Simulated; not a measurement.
## Ti₁₈H: nudged elastic band (part 1 of 2)

- system: Ti₁₈H (defect cell, 19 atoms in the cell)
- method: DFT PBE, scalar-relativistic, plane waves, PAW, no spin polarisation

The structure derives from a Materials Project entry. It belongs to a series of runs on one base structure; here: climbing-image band for the jump of H by 0.65 A.

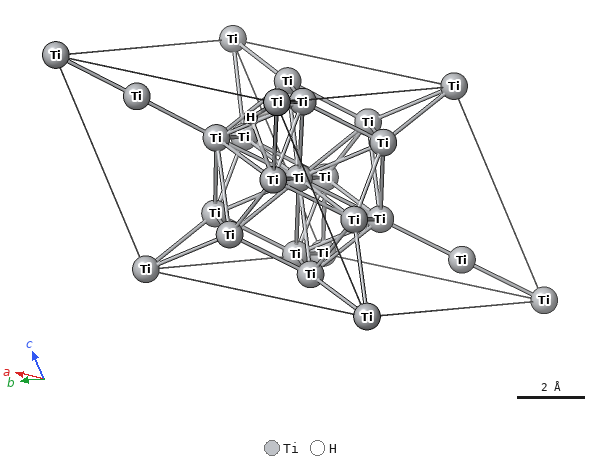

*The structure as given in the input (ball-and-stick view of the cell of the calculation, seen at an oblique angle).*

Input
```yaml
crystal:
  lattice:
    - [-2.2897681512, 3.9659947755, -5.6643452928]
    - [4.5795363024, 0.0, -5.6643452928]
    - [-2.2897681512, -3.9659947755, -5.6643452928]
  atoms:
    - { symbol: Ti, position: [0.1648288594, 0.1678247185, 0.16782745] }
    - { symbol: Ti, position: [-0.0091771802, 0.0043163081, 0.0043260148] }
    - { symbol: Ti, position: [0.8309669761, 0.8336247612, 0.8336290319] }
    - { symbol: Ti, position: [0.6811564775, 0.6594927786, 0.6595010292] }
    - { symbol: Ti, position: [0.5001810242, 0.5004291272, 0.5004304308] }
    - { symbol: Ti, position: [0.3349702943, 0.3324810035, 0.3324911618] }
    - { symbol: Ti, position: [0.0831886356, 0.7515001957, 0.4174122764] }
    - { symbol: Ti, position: [0.9156167055, 0.582963282, 0.2493771163] }
    - { symbol: Ti, position: [0.7505745239, 0.416790763, 0.0832095397] }
    - { symbol: Ti, position: [0.5834779884, 0.2495187012, 0.9157391452] }
    - { symbol: Ti, position: [0.4174976583, 0.0874398556, 0.7481837076] }
    - { symbol: Ti, position: [0.2494472255, 0.9183395301, 0.5791711756] }
    - { symbol: Ti, position: [0.7505766316, 0.083209237, 0.4167904603] }
    - { symbol: Ti, position: [0.5834785703, 0.9157357772, 0.2495229345] }
    - { symbol: Ti, position: [0.4174947427, 0.7481867239, 0.0874390909] }
    - { symbol: Ti, position: [0.2494480645, 0.5791687534, 0.9183425799] }
    - { symbol: Ti, position: [0.0831886783, 0.4174120994, 0.7514995475] }
    - { symbol: Ti, position: [0.9156144332, 0.2493719475, 0.5829705783] }
    - { symbol: H, position: [0.2858801101, 0.8570763512, 0.8570766802] }
basis:
  ecutwfc: 420
  xc_grid: 2
kpoints:
  mp_grid: { grid: [4, 4, 4], shift: [0.5, 0.5, 0.5] }
hamiltonian:
  xc: pbe
scf:
  occupations: { method: gaussian, width: 0.1 }
output:
  forces: true
neb:
  images: 5
  f_tol: 0.05
  max_iterations: 70
  order_check: false
  final_atoms:
    - { symbol: Ti, position: [0.1664856424, 0.1662375395, 0.1662362359] }
    - { symbol: Ti, position: [-0.0144898109, 0.0071738881, 0.0071656375] }
    - { symbol: Ti, position: [0.8356996906, 0.8330419055, 0.8330376347] }
    - { symbol: Ti, position: [0.6758438468, 0.6623503585, 0.6623406519] }
    - { symbol: Ti, position: [0.5018378073, 0.4988419482, 0.4988392167] }
    - { symbol: Ti, position: [0.3316963724, 0.3341856632, 0.3341755049] }
    - { symbol: Ti, position: [0.0831880964, 0.7509308894, 0.4171437322] }
    - { symbol: Ti, position: [0.9160900351, 0.5834574296, 0.2498762064] }
    - { symbol: Ti, position: [0.7510522334, 0.4172947192, 0.0836960884] }
    - { symbol: Ti, position: [0.5834779884, 0.2492545673, 0.9151671192] }
    - { symbol: Ti, position: [0.4172186021, 0.0874979133, 0.7483240868] }
    - { symbol: Ti, position: [0.249171924, 0.9184799428, 0.5792275757] }
    - { symbol: Ti, position: [0.7510499611, 0.0837033847, 0.4172895503] }
    - { symbol: Ti, position: [0.583478031, 0.915166471, 0.2492543903] }
    - { symbol: Ti, position: [0.4172194412, 0.7483271366, 0.0874954911] }
    - { symbol: Ti, position: [0.2491690084, 0.5792268111, 0.918482959] }
    - { symbol: Ti, position: [0.0831886783, 0.4171479655, 0.7509275215] }
    - { symbol: Ti, position: [0.9160921428, 0.2498759037, 0.583457127] }
    - { symbol: H, position: [0.3807865566, 0.8095903154, 0.8095899864] }
```

Hardware: 4 threads of Arm Neoverse V2, 24 GiB of memory available, shared host.

Run as:
```bash
dft run input.yaml --threads 4 --pin off --max-ram 8192MiB --backend cpu --events-out ev --progress --plain --runs-dir out
```

Log
```
Warning: neb: disabling space-group detection — the band's intermediate images generally break the endpoint symmetry, so no spatial operation reduces the k-mesh or symmetrises the density, except that a semilocal band can use its path's symmetry ahead of convergence; time reversal is kept, so that k and −k are solved as one point where they differ and the mesh holds both, and exact exchange and, on two spinor components, a DFT+U term hold to it where the run has them: on two components no moment then forms, and a state that bears one, which a typed moment (crystal.atoms[].spin; refused beside efield: under a hybrid functional) reaches, can lie lower, under hf by electronvolts; crystal.symmetry.detect: false (a key that needs symmetry detection or time reversal refuses this as the deck is read) with time_reversal: false beside it drops time reversal too
Engine: dft, aarch64-unknown-linux-gnu
Pseudopotentials: kind: paw
Pseudopotential: Ti, paw, valence charge 12, recommended cutoff 420 eV (normal), Ti.paw
Pseudopotential: H, paw, valence charge 1, recommended cutoff 420 eV (normal), H.paw
Functional definition: PBE
  parameter kappa = 0.804
  parameter beta = 0.06672455060314922
  exchange = pbe_x(kappa = kappa, mu = beta*pi^2/3)
  correlation = pbe_c(beta = beta)
parallel-image band execution: 4 concurrent image workers
NEB image 0
Crystal: 19 atoms, lattice volume = 308.635 Å³
Basis set: ecut = 420 eV, 6025 PW (Γ), exchange–correlation on 100×100×100 points (8 copies of the dense FFT grid, shifted against one another)
Bands: 131, of which v1, the nominal top of the filled ones, is band 109 counted from 1 (108 counted from 0)
Symmetry: 1 space group operations
k-points: 32 of 64 (time reversal used)
Non-local potential: Ti, projectors of the file, l = 0: 3, l = 1: 2, l = 2: 3, l = 3: 1
Non-local potential: H, projectors of the file, l = 0: 2, l = 1: 1
PAW form: soft (Blöchl's): semilocal exchange-correlation on the pseudo side does not see the compensation charge
PAW one-centre angular grid: Ti, 590 points (default); XC on 64 Gauss nodes
PAW one-centre angular grid: H, 110 points (default); XC on 64 Gauss nodes
Initial density: superposition of atomic densities (neutral atoms: chi_scale 0, normalization atom), corrected by the library's trained network
Initial wavefunctions: pseudopotential atomic-orbital guess
Functional: x = pbe(κ = 0.804, μ = 0.2195149727645171), c = pbe(β = 0.06672455060314922)
SCF iter   1: F=—  HF=-45010.576206 eV  |F-HF|=—  |Δ(HF+E_count)|=         —  Δρ=1.02e-2  dr2=4.60e-1  ethr=1.77e-3  ⟨swp⟩=7.4  Hψ=16810  notcnv=0
preconditioner: auto → Kerker (q_TF=auto, 2.573 Å⁻¹)  [metal: Δε(μ)=0.008 eV  Ē_g=2.533 eV  σ=0.100 eV  W_gap=0.04  n_scr=88 (ndim 8)  ℏωp=18.1 eV  f_vac=0.000  D(μ)=16.76/eV (n_scr^D=160)]
SCF iter   2: F=—  HF=-45010.520773 eV  |F-HF|=—  |Δ(HF+E_count)|=   5.54e-2  Δρ=4.66e-3  dr2=9.14e-2  ethr=2.12e-4  ⟨swp⟩=2.0  Hψ=5117  notcnv=0  defer=43
SCF iter   3: F=—  HF=-45010.506490 eV  |F-HF|=—  |Δ(HF+E_count)|=   1.43e-2  Δρ=9.82e-4  dr2=3.74e-3  ethr=4.21e-5  ⟨swp⟩=2.0  Hψ=5111  notcnv=0  defer=43
SCF iter   4: F=—  HF=-45010.505851 eV  |F-HF|=—  |Δ(HF+E_count)|=   6.39e-4  Δρ=2.60e-4  dr2=3.07e-4  ethr=1.72e-6  ⟨swp⟩=2.0  Hψ=5138  notcnv=0  defer=43
SCF iter   5: F=—  HF=-45010.505820 eV  |F-HF|=—  |Δ(HF+E_count)|=   3.10e-5  Δρ=6.11e-5  dr2=1.31e-5  ethr=1.41e-7  ⟨swp⟩=2.0  Hψ=5146  notcnv=0  defer=43
SCF iter   6: F=—  HF=-45010.505699 eV  |F-HF|=—  |Δ(HF+E_count)|=   1.20e-4  Δρ=1.56e-5  dr2=8.06e-7  ethr=6.04e-9  ⟨swp⟩=2.1  Hψ=5405  notcnv=0  defer=246
SCF iter   7: F=-45010.505699 eV  HF=-45010.505699 eV  |F-HF|=5.75e-8  |Δ(HF+E_count)|=   2.40e-8  Δρ=4.28e-6  dr2=8.23e-8  ethr=4.61e-11  ⟨swp⟩=4.1  Hψ=12508  notcnv=0
SCF 1 converged in 7 iterations: F = -45010.505699 eV  dr2 = 8.23e-8
  greatest PAW one-centre occupation: 0.999 electrons in one spin orbital (limit 2), on the Ti atom at site 5 (counted from 0), in its partial waves of l = 0
NSCF: frozen V_eff on 32 k-points
NEB image 6
SCF iter   1: F=—  HF=-45010.576062 eV  |F-HF|=—  |Δ(HF+E_count)|=         —  Δρ=1.02e-2  dr2=4.60e-1  ethr=1.77e-3  ⟨swp⟩=7.4  Hψ=16821  notcnv=0
SCF iter   2: F=—  HF=-45010.520797 eV  |F-HF|=—  |Δ(HF+E_count)|=   5.53e-2  Δρ=4.66e-3  dr2=9.15e-2  ethr=2.12e-4  ⟨swp⟩=2.0  Hψ=5131  notcnv=0  defer=41
SCF iter   3: F=—  HF=-45010.506491 eV  |F-HF|=—  |Δ(HF+E_count)|=   1.43e-2  Δρ=9.80e-4  dr2=3.72e-3  ethr=4.22e-5  ⟨swp⟩=2.0  Hψ=5111  notcnv=0  defer=41
SCF iter   4: F=—  HF=-45010.505860 eV  |F-HF|=—  |Δ(HF+E_count)|=   6.31e-4  Δρ=2.59e-4  dr2=3.06e-4  ethr=1.72e-6  ⟨swp⟩=2.0  Hψ=5141  notcnv=0  defer=41
SCF iter   5: F=—  HF=-45010.505835 eV  |F-HF|=—  |Δ(HF+E_count)|=   2.46e-5  Δρ=6.09e-5  dr2=1.31e-5  ethr=1.41e-7  ⟨swp⟩=2.0  Hψ=5144  notcnv=0  defer=41
SCF iter   6: F=—  HF=-45010.505699 eV  |F-HF|=—  |Δ(HF+E_count)|=   1.36e-4  Δρ=1.58e-5  dr2=8.19e-7  ethr=6.04e-9  ⟨swp⟩=2.1  Hψ=5402  notcnv=0  defer=247
SCF iter   7: F=-45010.505699 eV  HF=-45010.505699 eV  |F-HF|=5.66e-8  |Δ(HF+E_count)|=   2.14e-8  Δρ=4.28e-6  dr2=8.13e-8  ethr=4.61e-11  ⟨swp⟩=4.1  Hψ=12520  notcnv=0
SCF 2 converged in 7 iterations: F = -45010.505699 eV  dr2 = 8.13e-8
[... from here on the iterations of each SCF are left out, up to the last one ...]
NSCF: frozen V_eff on 32 k-points
NEB end point (image 0): max|allowed force component| = 3.614e-3 eV/Å (the criterion of neb.relax_end_points is 1.000e-2)
NEB end point (image 6): max|allowed force component| = 3.614e-3 eV/Å (the criterion of neb.relax_end_points is 1.000e-2)
NEB image 1
preconditioner: auto → Kerker (q_TF=auto, 2.573 Å⁻¹)  [metal: Δε(μ)=0.007 eV  Ē_g=2.533 eV  σ=0.100 eV  W_gap=0.04  n_scr=88 (ndim 8)  ℏωp=18.1 eV  f_vac=0.000  D(μ)=16.83/eV (n_scr^D=160)]
SCF 3 converged in 7 iterations: F = -45010.497557 eV  dr2 = 8.60e-8
NEB image 2
preconditioner: auto → Kerker (q_TF=auto, 2.573 Å⁻¹)  [metal: Δε(μ)=0.005 eV  Ē_g=2.533 eV  σ=0.100 eV  W_gap=0.03  n_scr=88 (ndim 8)  ℏωp=18.1 eV  f_vac=0.000  D(μ)=16.88/eV (n_scr^D=160)]
SCF 4 converged in 7 iterations: F = -45010.484978 eV  dr2 = 8.71e-8
NEB image 3
preconditioner: auto → Kerker (q_TF=auto, 2.573 Å⁻¹)  [metal: Δε(μ)=0.003 eV  Ē_g=2.532 eV  σ=0.100 eV  W_gap=0.02  n_scr=88 (ndim 8)  ℏωp=18.1 eV  f_vac=0.000  D(μ)=16.90/eV (n_scr^D=160)]
SCF 5 converged in 7 iterations: F = -45010.479522 eV  dr2 = 8.76e-8
NEB image 4
SCF 6 converged in 7 iterations: F = -45010.484978 eV  dr2 = 8.74e-8
NEB image 5
SCF 7 converged in 7 iterations: F = -45010.497557 eV  dr2 = 8.70e-8
NEB iter   1: max|band force component| = 1.004e-1 eV/Å  barrier→ = 0.0262 eV  barrier← = 0.0262 eV  CI = image 3  Δτ_max = 0.0454 Å  (49 SCF iters)
NEB image 1
Initial density: handed on by an earlier stage of this run
Initial wavefunctions: those handed on with the density
preconditioner: auto → Kerker (q_TF=auto, 2.573 Å⁻¹)  [metal: Δε(μ)=0.007 eV  Ē_g=2.517 eV  σ=0.100 eV  W_gap=0.04  n_scr=88 (ndim 8)  ℏωp=18.1 eV  f_vac=0.000  D(μ)=18.36/eV (n_scr^D=172)]
SCF 8 converged in 6 iterations: F = -45010.498937 eV  dr2 = 1.33e-8
NEB image 2
preconditioner: auto → Kerker (q_TF=auto, 2.573 Å⁻¹)  [metal: Δε(μ)=0.007 eV  Ē_g=2.515 eV  σ=0.100 eV  W_gap=0.04  n_scr=88 (ndim 8)  ℏωp=18.1 eV  f_vac=0.000  D(μ)=18.40/eV (n_scr^D=172)]
SCF 9 converged in 6 iterations: F = -45010.487682 eV  dr2 = 2.84e-8
NEB image 3
preconditioner: auto → Kerker (q_TF=auto, 2.573 Å⁻¹)  [metal: Δε(μ)=0.007 eV  Ē_g=2.515 eV  σ=0.100 eV  W_gap=0.04  n_scr=88 (ndim 8)  ℏωp=18.1 eV  f_vac=0.000  D(μ)=18.41/eV (n_scr^D=172)]
SCF 10 converged in 6 iterations: F = -45010.482479 eV  dr2 = 3.41e-8
NEB image 4
SCF 11 converged in 6 iterations: F = -45010.487683 eV  dr2 = 2.83e-8
NEB image 5
SCF 12 converged in 6 iterations: F = -45010.498937 eV  dr2 = 1.33e-8
NEB iter   2: max|band force component| = 7.693e-2 eV/Å  barrier→ = 0.0232 eV  barrier← = 0.0232 eV  CI = image 3  Δτ_max = 0.0178 Å  (30 SCF iters)
NEB image 1
preconditioner: auto → Kerker (q_TF=auto, 2.573 Å⁻¹)  [metal: Δε(μ)=0.007 eV  Ē_g=2.517 eV  σ=0.100 eV  W_gap=0.04  n_scr=88 (ndim 8)  ℏωp=18.1 eV  f_vac=0.000  D(μ)=18.30/eV (n_scr^D=172)]
SCF 13 converged in 6 iterations: F = -45010.499730 eV  dr2 = 3.81e-9
NEB image 2
preconditioner: auto → Kerker (q_TF=auto, 2.573 Å⁻¹)  [metal: Δε(μ)=0.006 eV  Ē_g=2.517 eV  σ=0.100 eV  W_gap=0.04  n_scr=88 (ndim 8)  ℏωp=18.1 eV  f_vac=0.000  D(μ)=18.35/eV (n_scr^D=172)]
SCF 14 converged in 6 iterations: F = -45010.489242 eV  dr2 = 7.11e-9
NEB image 3
preconditioner: auto → Kerker (q_TF=auto, 2.573 Å⁻¹)  [metal: Δε(μ)=0.006 eV  Ē_g=2.516 eV  σ=0.100 eV  W_gap=0.04  n_scr=88 (ndim 8)  ℏωp=18.1 eV  f_vac=0.000  D(μ)=18.37/eV (n_scr^D=172)]
SCF 15 converged in 6 iterations: F = -45010.484377 eV  dr2 = 8.11e-9
NEB image 4
SCF 16 converged in 6 iterations: F = -45010.489242 eV  dr2 = 7.07e-9
NEB image 5
iter 1 solved again at ethr=1.38e-6 eV; its pass at ethr=3.10e-3 eV (dr2=3.00e-3 eV) is discarded
SCF iter   1: F=—  HF=-45010.500133 eV  |F-HF|=—  |Δ(HF+E_count)|=         —  Δρ=5.59e-4  dr2=3.07e-3  ethr=1.38e-6  ⟨swp⟩=2.1  Hψ=16172  notcnv=0
SCF iter   2: F=—  HF=-45010.499927 eV  |F-HF|=—  |Δ(HF+E_count)|=   2.06e-4  Δρ=2.67e-4  dr2=7.13e-4  ethr=1.38e-6  ⟨swp⟩=1.0  Hψ=4192  notcnv=0
SCF iter   3: F=—  HF=-45010.499840 eV  |F-HF|=—  |Δ(HF+E_count)|=   8.75e-5  Δρ=5.73e-5  dr2=1.79e-5  ethr=3.29e-7  ⟨swp⟩=2.0  Hψ=4855  notcnv=0
SCF iter   4: F=—  HF=-45010.499730 eV  |F-HF|=—  |Δ(HF+E_count)|=   1.10e-4  Δρ=9.07e-6  dr2=3.06e-7  ethr=8.24e-9  ⟨swp⟩=2.0  Hψ=5381  notcnv=0
iter 5 did not close the SCF: its close was put off for the readings that it lacked (scf_convergence_deferred on its scf_iter line)
SCF iter   5: F=-45010.499730 eV  HF=-45010.499730 eV  |F-HF|=1.61e-8  |Δ(HF+E_count)|=   5.84e-9  Δρ=2.82e-6  dr2=2.89e-8  ethr=1.41e-10  ⟨swp⟩=2.0  Hψ=6141  notcnv=0
SCF iter   6: F=-45010.499730 eV  HF=-45010.499730 eV  |F-HF|=2.78e-9  |Δ(HF+E_count)|=   1.19e-9  Δρ=8.33e-7  dr2=3.78e-9  ethr=1.33e-11  ⟨swp⟩=2.0  Hψ=11175  notcnv=0
SCF 17 converged in 6 iterations: F = -45010.499730 eV  dr2 = 3.78e-9
NEB image 1
NSCF: frozen V_eff on 32 k-points
NEB image 2
NSCF: frozen V_eff on 32 k-points
NEB image 4
NSCF: frozen V_eff on 32 k-points
NEB image 5
NSCF: frozen V_eff on 32 k-points
NEB image 3
NSCF: frozen V_eff on 32 k-points
the band table was solved once a step of the walk had ended and its energy, with any forces and stress, was formed, with the checks that follow a solve (14975 applications of the Hamiltonian). They found nothing against the state; the energy, forces and stress were not computed again (output.eigenvalues in the input reference)
NEB iter   3: max|band force component| = 7.541e-3 eV/Å  barrier→ = 0.0213 eV  barrier← = 0.0213 eV  CI = image 3  Δτ_max = 0.0000 Å  (30 SCF iters)
```

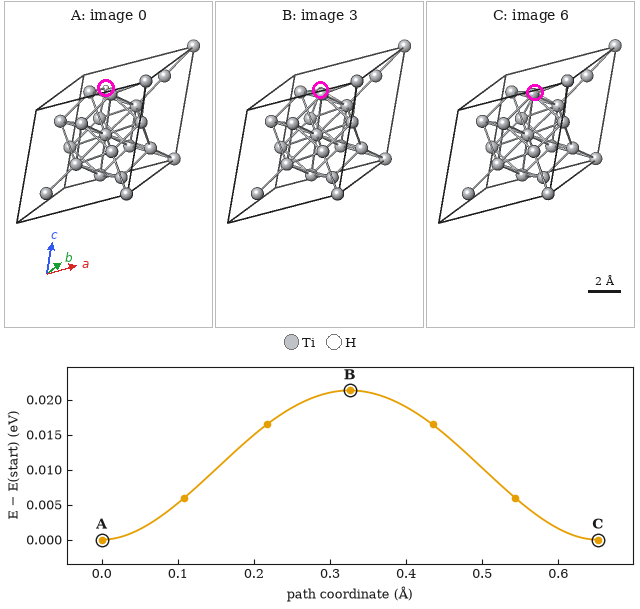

*Images of the last band (counted from 0; ball-and-stick, simulation cell, seen slightly off an axis), with the moving atom and its periodic copies ringed, above the energy along the path; the line is a cubic interpolation that uses the forces.*

The highest image is number 3, 0.021 eV above the start and 0.021 eV above the end (the climbing image); start and end have the same energy. The path is 0.65 Å long, and H19 moves most (0.65 Å). The band converged in 3 iterations.

```
SCF converged after 6 iterations
Free energy (F): -45010.484377 eV
Harris-Foulkes:  -45010.484377 eV  (|F-HF|=6.16e-9)
Internal energy: -45010.392652 eV  (E = F + TS)
E sigma→0 (E₀):  -45010.438515 eV
Entropy (-TS):   -0.091726 eV (-4.828 meV/atom)
Fermi energy:    13.542080 eV
--- Per-component energies (eV) ---
  E_band       = -2779.644071
  E_kinetic    = 4925.552388
  E_local      = -14523.410763  (includes V_loc(G=0)·N_el)
  E_nonlocal   = 148.450819
  E_hartree    = 5980.408825
  E_xc         = -1766.787599
  E_vxc        = -2211.169339  (∫ρ·V_xc dr)
  E_paw        = -18859.151733  (= ΣΔE_a)
  E_vpaw       = -3079.885190  (= ΣTr[D̂ρ^β])
  E_aug_tail   = 0.001068  (compensation charges beyond the density's cutoff)
  E_ewald      = -20915.455656
  E_smearing   = -0.091726  (= −TS)
  E_closure    = 0.000000  (closes the sum)
  Σ components = -45010.484377   (vs F -45010.484377, Δ=0.00e0)
--- Forces (eV/Å), atoms counted from 1 ---
  atom   1  Ti    -0.00056662     0.00098280     0.00001611
  atom   2  Ti    -0.00048705     0.00084539     0.00084190
  atom   3  Ti     0.00000024    -0.00000044    -0.00000066
  atom   4  Ti     0.00048734    -0.00084601    -0.00084202
  atom   5  Ti     0.00056642    -0.00098259    -0.00001498
  atom   6  Ti     0.00000003     0.00000009    -0.00000039
  atom   7  Ti     0.00339904    -0.00076338    -0.00147296
  atom   8  Ti     0.00152353    -0.00274655     0.00099141
  atom   9  Ti    -0.00161072     0.00268589    -0.00098968
  atom  10  Ti     0.00103691     0.00331657     0.00147255
  atom  11  Ti     0.00642296     0.00270379     0.00754054
  atom  12  Ti     0.00555827     0.00420194    -0.00754035
  atom  13  Ti    -0.00152333     0.00274707    -0.00099114
  atom  14  Ti    -0.00339779     0.00076484     0.00147328
  atom  15  Ti    -0.00555715    -0.00420197     0.00754005
  atom  16  Ti    -0.00642336    -0.00270468    -0.00754094
  atom  17  Ti    -0.00103882    -0.00331705    -0.00147237
  atom  18  Ti     0.00161013    -0.00268557     0.00099004
  atom  19  H     -0.00000007     0.00000004    -0.00000021
  max |Σ_I F_I| component: 1.74e-7 eV/Å
--- Band table (eV; the first three rows and the last of 32) ---
```
